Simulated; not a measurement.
# Calculations on TiZn3

Part 1: A change

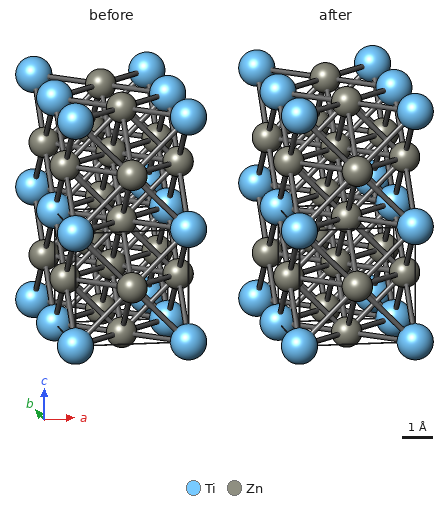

Left: a symmetric starting cell of TiZn$_{3}$. Right: the same structure after one change, at the same scale. A ball-and-stick model of the cell of the calculation, repeated 1 × 2 × 2 with one cell outlined, seen slightly off an axis.

These are results of DFT PBEsol, scalar-relativistic, plane waves, PAW, not measurements. Set-up: plane-wave cutoff 420 eV; k-point mesh 10 × 10 × 10; occupations gaussian; smearing width 0.1 eV; no spin polarisation.

> What distinguishes the right structure from the left one?

All lengths are scaled by +2.4 % (volume +7.3 %), the atoms keeping their fractional coordinates. No relaxation follows. The starting cell wasn't computed here and needn't be at equilibrium, so pressure and forces aren't due to the change alone.

> What does the change do?

The pressure is −11.0 GPa (not all of it need come from the change, since the unchanged cell can be under pressure at this level too). All forces vanish by symmetry. Near-neighbour distances before and after: Ti–Zn 2.780 → 2.847 Å, Zn–Zn 2.780 → 2.847 Å. The space group stays Pm-3m (No. 221).

Part 2: A change

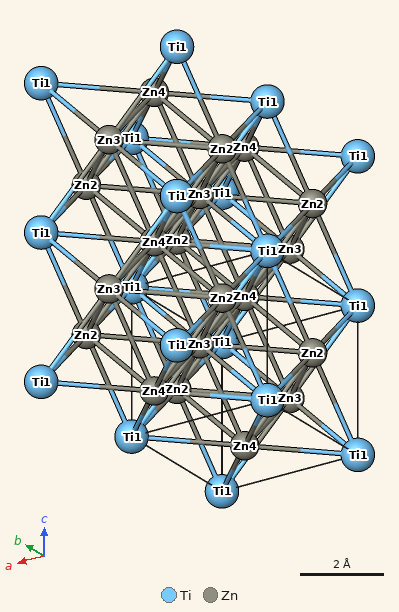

This is a symmetric starting cell of TiZn3. A ball-and-stick model of the cell of the calculation, repeated 1 × 2 × 2 with one cell outlined, seen from a free direction.

Theory: DFT PBEsol, scalar-relativistic, plane waves, PAW. (plane-wave cutoff 420 eV; k-point mesh 10 × 10 × 10; occupations gaussian; smearing width 0.1 eV; no spin polarisation)

The variant: All lengths are scaled by −0.5 % (volume −1.6 %), the atoms keeping their fractional coordinates. No relaxation follows. The starting cell wasn't computed here and needn't be at equilibrium, so pressure and forces aren't due to the change alone.

Question: What does the calculation give for the changed structure?

Answer: Among the bonded contacts that change: Ti–Zn 2.780 → 2.766 Å, Zn–Zn 2.780 → 2.766 Å. The space group stays Pm-3m (No. 221). The pressure is −4.5 GPa (not all of it need come from the change, since the unchanged cell can be under pressure at this level too). All forces vanish by symmetry.

Part 3: Distortion

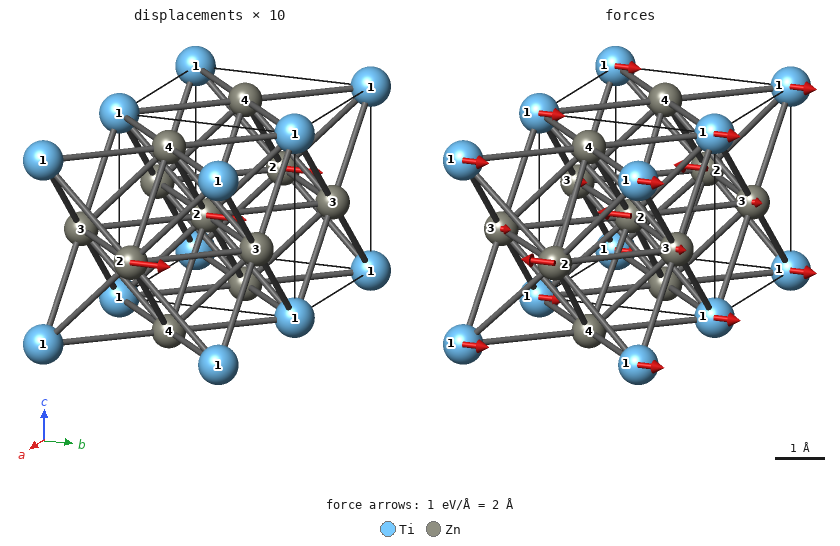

Left: a symmetric starting cell of TiZn3, with red arrows for the displacements applied to it. Right: the displaced structure with the computed forces. A ball-and-stick model of the cell of the calculation, repeated 2 × 1 × 1 with one cell outlined, seen slightly off an axis.

All numbers below come from DFT PBEsol, scalar-relativistic, plane waves, PAW. Set-up: plane-wave cutoff 420 eV; k-point mesh 10 × 10 × 10; occupations gaussian; smearing width 0.1 eV; no spin polarisation.

Where do the forces point?

A single atom, Zn2, is moved by 0.09 Å along +b. No relaxation follows. The starting cell wasn't computed here and needn't be at equilibrium, so pressure and forces aren't due to the change alone. The pressure is −5.8 GPa (not all of it need come from the change, since the unchanged cell can be under pressure at this level too). The largest force is 0.38 eV/Å, on Zn2, along −b. The forces mostly point back along the displacements (cosine −0.77). Some distances before and after: Ti–Zn 2.780 → 2.718 to 2.845 Å, Zn–Zn 2.780 → 2.718 to 2.845 Å. The space group (tolerance 0.01 Å) goes from Pm-3m (No. 221) to Pmm2 (No. 25).

Time and hardware: 3 timed runs behind this (PBEsol single point; inputs of 4 atoms) needed 8.3 to 45 s of wall time each, on one thread (processor not recorded). Launch command: `dft run input.yaml --threads 1 --pin off --max-ram 1331MiB --backend cpu --events-out ev --progress --plain --runs-dir out`. The program was a development build.
